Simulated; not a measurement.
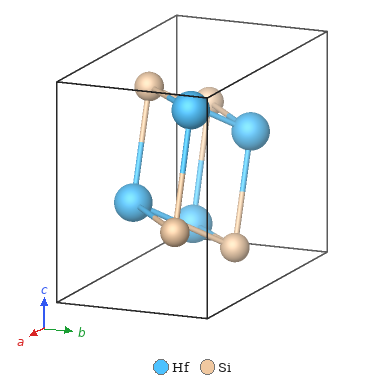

System: HfSi, space group Pnma (No. 62). The picture shows the cell.

Structure:
```
CELL_PARAMETERS angstrom
6.82181 0.00000 0.00000
0.00000 3.75964 0.00000
0.00000 0.00000 5.20174
ATOMIC_POSITIONS crystal
Hf 0.17559 0.25000 0.12649
Hf 0.32441 0.75000 0.62649
Hf 0.67559 0.25000 0.37351
Hf 0.82441 0.75000 0.87351
Si 0.04306 0.25000 0.64020
Si 0.45694 0.75000 0.14020
Si 0.54306 0.25000 0.85980
Si 0.95694 0.75000 0.35980
```

Calculation: one atom of a crystal moved along a line, all else fixed, by plane-wave density functional theory with PAW datasets, free energies less that of the undisturbed cell, pressure positive in compression; scalar-relativistic. Level: PBEsol, no spin polarisation.

```
       setting                                          value
   wave cutoff                                         420 eV
        k mesh                                         6×10×8
   occupations                                       Gaussian
smearing width                                        0.15 eV
       k shift                         (0, 0, 0) (mesh steps)
         start                                        relaxed
    moved atom                                              1
     direction  (-0.3366, 0, -0.9417) (Cartesian unit vector)
```

What does the calculation give for the energy change, force along the direction (sum over moved atoms) and pressure against displacement? The displacement takes the values −0.3, −0.1, 0.0, 0.2 Å.

The energy rises on both sides of the starting structure, which is therefore the lowest of these points. The energy change is 0.4982 eV/cell at displacement −0.3 Å and 0.2638 eV/cell at 0.2 Å; the lowest computed point is at displacement 0.0 Å (0.0000 eV/cell). The force along the direction (sum over moved atoms) falls from 3.22 eV/Å at displacement −0.3 Å to −2.78 eV/Å at 0.2 Å, and changes sign near 0.0 Å. The pressure goes from 1.722 GPa at displacement −0.3 Å to 0.756 GPa at 0.2 Å, not monotonically, with a low of 0.002 GPa at 0.0 Å.

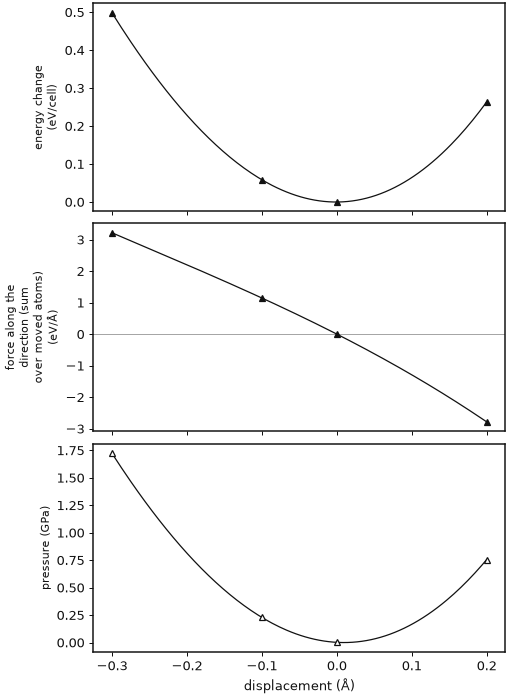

Timing: 4 of the runs behind this (PBEsol single point; inputs of 8 atoms) took 41 s to 2.3 min of wall time each, on 2 threads of Intel Xeon Platinum 8259CL (Skylake/Cascade Lake) or Intel Xeon at 2.5 GHz (Skylake/Cascade Lake). Launch command: `dft run input.yaml --threads 2 --pin off --max-ram 5120MiB --backend cpu --events-out ev --progress --plain --runs-dir out`. The hosts were shared with other jobs. The program was a development build.
